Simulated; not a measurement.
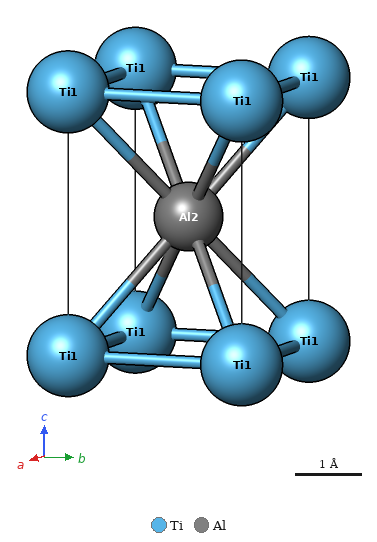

Figure 1. The input geometry of the first run (ball-and-stick view of the cell of the calculation, seen slightly off an axis; atoms are numbered from 1 in the order of the input). Near neighbours in the crystal (not all of them lie inside the picture): Ti has 8 Al at 2.85 Å and 4 Ti at 2.84 Å; Al has 4 Al at 2.84 Å and 8 Ti at 2.85 Å.

## What a change does: geometry relaxation on TiAl

System: TiAl (P4/mmm, 2 atoms in the cell).
Method of the first run: Kohn-Sham DFT of a periodic cell, PBEsol, built-in PAW, no spin polarisation.

The structure derives from an entry of the Crystallography Open Database. Text and figures count atoms from 1; the logs count them from 0 in places.

## The input, the first run
```yaml
crystal:
  lattice:
    - [2.8373, 0.0, 0.0]
    - [0.0, 2.8373, 0.0]
    - [0.0, 0.0, 4.0591]
  atoms:
    - { symbol: Ti, position: [0.0, 0.0, 0.0] }
    - { symbol: Al, position: [0.5, 0.5, 0.5] }
hamiltonian:
  xc: pbesol
  pseudopotentials: { kind: paw }
kpoints:
  mp_grid: { grid: [9, 9, 7] }
scf:
  occupations: { method: fermi_dirac, width: 0.05 }
output:
  forces: true
  stress: true
  eigenvalues: true
relax:
  f_tol: 0.01
  max_steps: 40
  cell: { stress_tol: 0.05 }
```

Command:
```bash
dft run input.yaml --threads 2 --pin off --max-ram 5632MiB --backend cpu --events-out ev --progress --plain --runs-dir out
```

Hardware: 2 threads of Arm Neoverse V2, 112 GiB of memory available, shared host.

## Output, shortened to warnings, some set-up lines, iterations and results (the first run)
```
Basis set: ecut = 420 eV, 657 PW (Γ), exchange–correlation on 40×40×60 points (8 copies of the dense FFT grid, shifted against one another)
Symmetry: 16 space group operations
k-points: 60 of 567
Initial density: superposition of atomic densities (neutral atoms: chi_scale 0, normalization atom), corrected by the library's trained network
[...]
SCF iter   1: F=—  HF=-2999.256088 eV  |F-HF|=—  |Δ(HF+E_count)|=         —  Δρ=4.57e-3  dr2=4.80e-3  ethr=1.77e-3  ⟨swp⟩=5.0  Hψ=3648  notcnv=0
SCF iter   2: F=—  HF=-2999.254940 eV  |F-HF|=—  |Δ(HF+E_count)|=   1.15e-3  Δρ=2.28e-3  dr2=1.92e-3  ethr=3.20e-5  ⟨swp⟩=2.5  Hψ=1536  notcnv=0
SCF iter   3: F=—  HF=-2999.254548 eV  |F-HF|=—  |Δ(HF+E_count)|=   3.93e-4  Δρ=4.02e-4  dr2=5.30e-5  ethr=1.28e-5  ⟨swp⟩=2.1  Hψ=1008  notcnv=0
SCF iter   4: F=—  HF=-2999.254523 eV  |F-HF|=—  |Δ(HF+E_count)|=   2.46e-5  Δρ=1.32e-4  dr2=5.50e-6  ethr=3.54e-7  ⟨swp⟩=2.1  Hψ=965  notcnv=0
SCF iter   5: F=—  HF=-2999.254523 eV  |F-HF|=—  |Δ(HF+E_count)|=   4.63e-7  Δρ=4.20e-5  dr2=5.50e-7  ethr=3.67e-8  ⟨swp⟩=1.0  Hψ=723  notcnv=0
[... 38 lines ...]
SCF iter   4: F=—  HF=-2999.268906 eV  |F-HF|=—  |Δ(HF+E_count)|=  2.55e-10  Δρ=5.94e-7  dr2=1.32e-10  ethr=7.50e-12  ⟨swp⟩=2.0  Hψ=911  notcnv=0
SCF iter   5: F=-2999.268906 eV  HF=-2999.268906 eV  |F-HF|=1.82e-12  |Δ(HF+E_count)|=  9.09e-12  Δρ=1.15e-7  dr2=2.69e-12  ethr=1.00e-12  ⟨swp⟩=2.0  Hψ=877  notcnv=0
SCF iter   6: F=-2999.268906 eV  HF=-2999.268906 eV  |F-HF|=0.00e0  |Δ(HF+E_count)|=    0.00e0  Δρ=1.99e-8  dr2=2.06e-13  ethr=1.00e-12  ⟨swp⟩=3.0  Hψ=2575  notcnv=0
SCF 6 converged in 6 iterations: F = -2999.268906 eV  dr2 = 2.06e-13
relax step   6: F+E_penalty+E_count = -2999.26890639 eV  Δ(F+E_penalty+E_count) = +2.089e-4 eV  max|allowed force component| = 3.698e-32 eV/Å  Δτ_max = 0.0000 Å  P = -0.012 …
basis re-selected at this cell: Δ(F+E_penalty+E_count) = +2.089e-4 eV, ΔP = -0.013 GPa vs the last step (what re-selecting the basis moved, of the pressure what is left beyond the Pulay correction that the steps carried, after the strain that the cell walked since its last selection, with what the …
SCF converged after 6 iterations
Free energy (F): -2999.268906 eV
Harris-Foulkes:  -2999.268906 eV  (|F-HF|=0.00e0)
Internal energy: -2999.252267 eV  (E = F + TS)
E sigma→0 (E₀):  -2999.260587 eV
Entropy (-TS):   -0.016639 eV (-8.319 meV/atom)
Fermi energy:    11.231639 eV
--- Per-component energies (eV) ---
  E_band       = -159.357090
  E_kinetic    = 297.367769
  E_local      = -1065.393549  (includes V_loc(G=0)·N_el)
  E_nonlocal   = 20.571830
  E_hartree    = 457.438299
  E_xc         = -136.979012
  E_vxc        = -151.802905  (∫ρ·V_xc dr)
  E_paw        = -1477.925874  (= ΣΔE_a)
  E_vpaw       = -174.976937  (= ΣTr[D̂ρ^β])
  E_aug_tail   = 0.000117  (compensation charges beyond the density's cutoff)
  E_ewald      = -1094.490372
  E_core_change = 0.158523  (= ΣΔE_core)
  E_smearing   = -0.016639  (= −TS)
  E_closure    = 0.000000  (closes the sum)
  Σ components = -2999.268906   (vs F -2999.268906, Δ=0.00e0)
--- Forces (eV/Å), atoms counted from 1 ---
  atom   1  Ti    -0.00000000    -0.00000000     0.00000000
  atom   2  Al     0.00000000     0.00000000     0.00000000
  max |Σ_I F_I| component: 7.40e-32 eV/Å
--- Stress (GPa, compression-positive) ---
       -0.014283       0.000000       0.000000
        0.000000      -0.014283       0.000000
        0.000000       0.000000      -0.006084
  P = ⅓ Tr σ = -0.0115 GPa (-0.115 kbar)
--- Relaxed structure (5 steps of the walk, 5 accepted, 1 SCFs on fresh bases) ---
  F+E_penalty+E_count = -2999.26890639 eV   max|allowed force component| = 3.698e-32 eV/Å   (the final SCF, on the basis selected at the relaxed cell)
  cell:  # Å, volume = 31.5796 Å³
    - [2.7956051959806065, 3.4718612960500988e-34, 0.0]
    - [3.4718612960500988e-34, 2.7956051959806065, 0.0]
    - [0.0, 0.0, 4.0406855811581845]
  atoms:
    - { symbol: Ti, position: [-3.6060701475195406e-35, 2.3863699505644015e-36, 0.0] }
    - { symbol: Al, position: [0.5, 0.5, 0.49999999999999994] }
```

The second run used a changed input.

## The two runs side by side

| quantity | the first run | the second run |
| --- | --- | --- |
| outcome | converged | converged |
| free energy per atom (eV) | −1499.6345 | −1500.0818 |
| energy per atom, smearing taken to zero (eV) | −1499.6303 | −1500.0776 |
| gap on the mesh (eV) | 0.00 | 0.00 |
| pressure (GPa) | −0.01 | 0.01 |
| volume per atom (Å³) | 15.79 | 15.26 |
| largest force (eV/Å) | 0.000 | 0.000 |
| SCF iterations | 36 | 44 |
| irreducible k-points | 60 | 60 |
| wall time (shared host) | 4.7 s | 5.9 s |

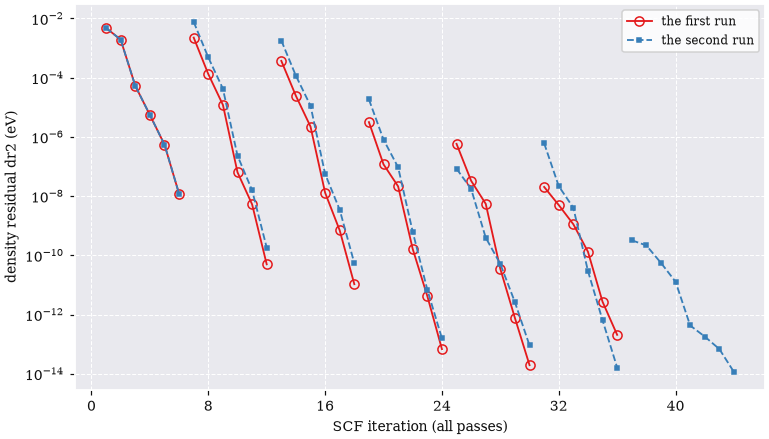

Figure 2. Convergence of the two runs: density residual dr2 against the SCF iteration. A break in a curve parts two SCF passes. The first run takes 36 iterations in all, and the second run takes 44.

Which change of the input explains these differences?

The change (lines with − go, lines with + come):
```diff
+  dispersion: d3bjatm
```

The total energies belong to different models, so their difference says nothing on which is more stable or more accurate. The volume per atom goes from 15.79 to 15.26 Å³. The SCF takes 44 iterations over all geometry steps against 36.

## Output, shortened to warnings, some set-up lines, iterations and results (the second run)
```
Basis set: ecut = 420 eV, 657 PW (Γ), exchange–correlation on 40×40×60 points (8 copies of the dense FFT grid, shifted against one another)
Symmetry: 16 space group operations
k-points: 60 of 567
Initial density: superposition of atomic densities (neutral atoms: chi_scale 0, normalization atom), corrected by the library's trained network
[...]
SCF iter   1: F=—  HF=-3000.109412 eV  |F-HF|=—  |Δ(HF+E_count)|=         —  Δρ=4.57e-3  dr2=4.80e-3  ethr=1.77e-3  ⟨swp⟩=5.0  Hψ=3648  notcnv=0
SCF iter   2: F=—  HF=-3000.108265 eV  |F-HF|=—  |Δ(HF+E_count)|=   1.15e-3  Δρ=2.28e-3  dr2=1.92e-3  ethr=3.20e-5  ⟨swp⟩=2.5  Hψ=1536  notcnv=0
SCF iter   3: F=—  HF=-3000.107872 eV  |F-HF|=—  |Δ(HF+E_count)|=   3.93e-4  Δρ=4.02e-4  dr2=5.30e-5  ethr=1.28e-5  ⟨swp⟩=2.1  Hψ=1008  notcnv=0
SCF iter   4: F=—  HF=-3000.107848 eV  |F-HF|=—  |Δ(HF+E_count)|=   2.46e-5  Δρ=1.32e-4  dr2=5.50e-6  ethr=3.54e-7  ⟨swp⟩=2.1  Hψ=965  notcnv=0
SCF iter   5: F=—  HF=-3000.107847 eV  |F-HF|=—  |Δ(HF+E_count)|=   4.63e-7  Δρ=4.20e-5  dr2=5.50e-7  ethr=3.67e-8  ⟨swp⟩=1.0  Hψ=723  notcnv=0
[... 48 lines ...]
SCF iter   6: F=-3000.163585 eV  HF=-3000.163585 eV  |F-HF|=9.09e-13  |Δ(HF+E_count)|=  9.09e-13  Δρ=3.33e-8  dr2=1.80e-13  ethr=1.00e-12  ⟨swp⟩=1.0  Hψ=720  notcnv=0
SCF iter   7: F=-3000.163585 eV  HF=-3000.163585 eV  |F-HF|=0.00e0  |Δ(HF+E_count)|=    0.00e0  Δρ=2.11e-8  dr2=6.80e-14  ethr=1.00e-12  ⟨swp⟩=1.0  Hψ=720  notcnv=0
SCF iter   8: F=-3000.163585 eV  HF=-3000.163585 eV  |F-HF|=9.09e-13  |Δ(HF+E_count)|=    0.00e0  Δρ=8.44e-9  dr2=1.14e-14  ethr=1.00e-12  ⟨swp⟩=2.1  Hψ=2088  notcnv=0
SCF 7 converged in 8 iterations: F = -3000.163585 eV  dr2 = 1.14e-14
relax step   7: F+E_penalty+E_count = -3000.16358454 eV  Δ(F+E_penalty+E_count) = +1.883e-6 eV  max|allowed force component| = 7.396e-32 eV/Å  Δτ_max = 0.0000 Å  P = +0.007 …
basis re-selected at this cell: Δ(F+E_penalty+E_count) = +1.883e-6 eV, ΔP = -0.000 GPa vs the last step (what re-selecting the basis moved, of the pressure what is left beyond the Pulay correction that the steps carried, after the strain that the cell walked since its last selection, with what the …
SCF converged after 8 iterations
Free energy (F): -3000.163585 eV
Harris-Foulkes:  -3000.163585 eV  (|F-HF|=9.09e-13)
Internal energy: -3000.146905 eV  (E = F + TS)
E sigma→0 (E₀):  -3000.155245 eV
Entropy (-TS):   -0.016680 eV (-8.340 meV/atom)
Fermi energy:    11.687323 eV
--- Per-component energies (eV) ---
  E_band       = -152.217122
  E_kinetic    = 298.861685
  E_local      = -1048.323437  (includes V_loc(G=0)·N_el)
  E_nonlocal   = 20.780365
  E_hartree    = 452.141509
  E_xc         = -137.546102
  E_vxc        = -152.541598  (∫ρ·V_xc dr)
  E_paw        = -1478.148919  (= ΣΔE_a)
  E_vpaw       = -175.277270  (= ΣTr[D̂ρ^β])
  E_aug_tail   = 0.000115  (compensation charges beyond the density's cutoff)
  E_ewald      = -1107.161942
  E_disp       = -0.908702  (pairwise vdW)
  E_core_change = 0.158523  (= ΣΔE_core)
  E_smearing   = -0.016680  (= −TS)
  E_closure    = 0.000000  (closes the sum)
  Σ components = -3000.163585   (vs F -3000.163585, Δ=0.00e0)
--- Forces (eV/Å), atoms counted from 1 ---
  atom   1  Ti     0.00000000     0.00000000     0.00000000
  atom   2  Al     0.00000000     0.00000000     0.00000000
  max |Σ_I F_I| component: 1.48e-31 eV/Å
--- Stress (GPa, compression-positive) ---
       -0.004760       0.000000       0.000000
        0.000000      -0.004760       0.000000
        0.000000       0.000000       0.031256
  P = ⅓ Tr σ = 0.0072 GPa (0.072 kbar)
--- Relaxed structure (5 steps of the walk, 5 accepted, 2 SCFs on fresh bases) ---
  F+E_penalty+E_count = -3000.16358454 eV   max|allowed force component| = 7.396e-32 eV/Å   (the final SCF, on the basis selected at the relaxed cell)
  cell:  # Å, volume = 30.5211 Å³
    - [2.7650068062631576, -2.1365300283385222e-35, 0.0]
    - [-2.1365300283385222e-35, 2.7650068062631576, 0.0]
    - [0.0, 0.0, 3.992152055544843]
  atoms:
    - { symbol: Ti, position: [-5.893008016810425e-35, -8.484870935340094e-36, 0.0] }
    - { symbol: Al, position: [0.5, 0.5, 0.5] }
```
